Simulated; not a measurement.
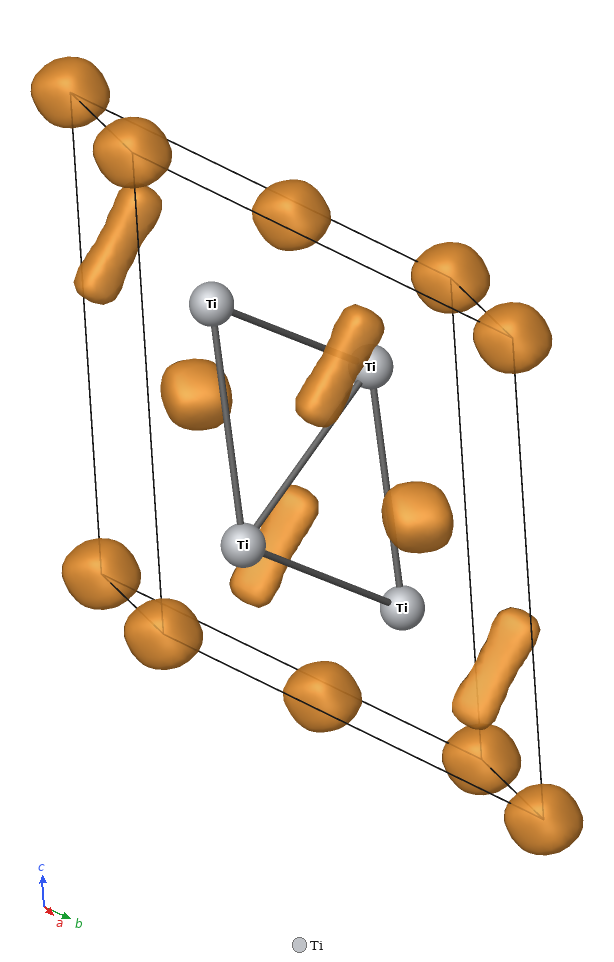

Figure. Ti. Isosurface of the electron localisation function at 0.65 (orange), seen slightly off an axis. Only the valence region is drawn (cores and ρ < 0.01 e/Å³ removed). Sticks mark near contacts.

Space group P6₃/mmc; computed without spin polarisation.

These are results of DFT PBE, scalar-relativistic, plane waves, PAW, not measurements.

### What do the ELF domains correspond to?

The surface consists of eight pockets between the atoms, centred on no nucleus (multi-centre or interstitial), counted in one cell of 4 atoms. Regions shared between cells count once. There are no localised bonds or lone pairs at this value. Profiles from the grid: Ti–Ti (2.88 Å): the ELF is about 0.20 at the midpoint; no shared electron pair shows on this line. Ti–Ti (2.94 Å): the ELF is about 0.25 at the midpoint: no localised pair shows between them.

Cost: the PBE single point behind this (4 atoms in its input) needed 65 s of wall time on one thread of Intel Xeon at 2.5 GHz (Skylake/Cascade Lake), with a peak memory of 0.65 GiB. The host was shared, and the program was a development build.
